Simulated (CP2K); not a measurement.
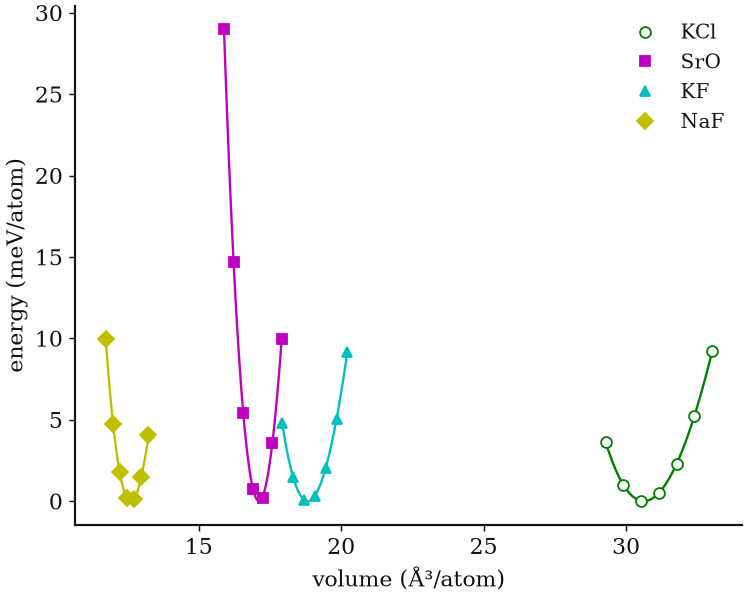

The picture above shows the energy against volume, with one curve for each compound, for KCl, KF, NaF and SrO (all in space group Fm-3m (No. 225)).

Calculation (CP2K 2026.2): DFT in Gaussian orbitals with a plane-wave density, no spin polarisation; energies at scaled volumes of the given cell, shape and fractions fixed, counted from the fit's minimum, third-order Birch-Murnaghan fit. Level: PBEsol.

occupations Fermi–Dirac; smearing width 0.05 eV; potentials GTH PBE with UZH TZVP basis.

Settings that differ: KCl: density cutoff 6120 eV, k mesh 7×7×7; SrO: density cutoff 8160 eV, k mesh 9×9×9; KF: density cutoff 10200 eV, k mesh 9×9×9; NaF: density cutoff 18400 eV, k mesh 10×10×10.

Order the curves by fitted equilibrium volume, smallest first.

Answer. NaF 12.611, SrO 17.113, KF 18.823, KCl 30.622 Å³/atom.

Order the curves by fitted bulk modulus, smallest first.

Answer. KCl 18.2, KF 32.8, NaF 45.7, SrO 92.6 GPa.

Run times: 4 timed runs behind this (PBEsol equation of state; inputs of 2 atoms) needed 4.1 to 10 min of wall time each, on one thread of various AMD EPYC, Arm Neoverse and Intel Xeon processors. The hosts were shared, so the times are rough.
